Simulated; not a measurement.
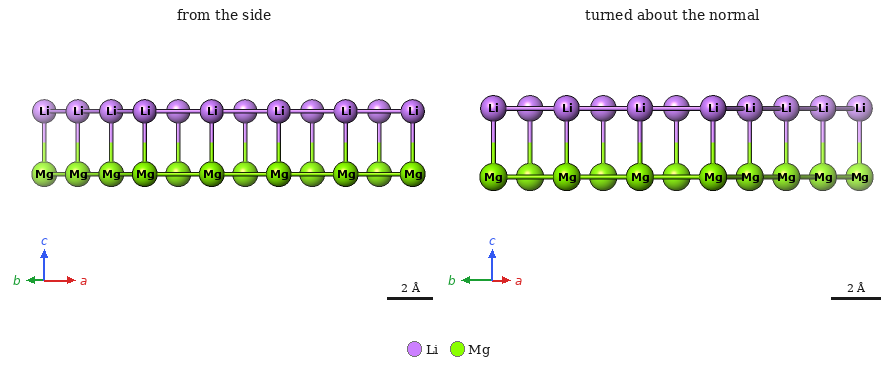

A ball-and-stick picture of a periodic sheet, seen from the side and turned about the normal. The surface normal points up in side views; the vacuum is left out. 4×3 cells are drawn in the plane, with atoms at the edges repeated.

The cell holds 1 Li, 1 Mg.

> Which species face the vacuum on either side?

The top face ends in Li, the bottom face in Mg. The faces differ, so the slab can carry a dipole.

> How thick is it?

About 2.9 Å from the lowest to the highest atom.

> Count the planes and say what each contains, starting at the top.

Two planes: Li / Mg.

> Describe the bonded network.

Around each Li lie six Li and one Mg (about 3.0 Å to Li, 2.9 Å to Mg). The Mg atoms are each bonded to six Mg and one Li (about 3.0 Å to Mg, 2.9 Å to Li). The contacts within bonding distance build LiMg layers parallel to the surface.

The structure comes from a structure based on an entry of the Materials Project. It is drawn as it came out of a relaxation with DFT PBE, scalar-relativistic, plane waves, PAW.

The PBE cell relaxation behind this (2 atoms in its input) took 8.6 s of wall time on 2 threads of Intel Xeon Platinum 8488C (Sapphire Rapids), with a peak memory of 0.5 GiB. The host was shared, and the program was a development build.
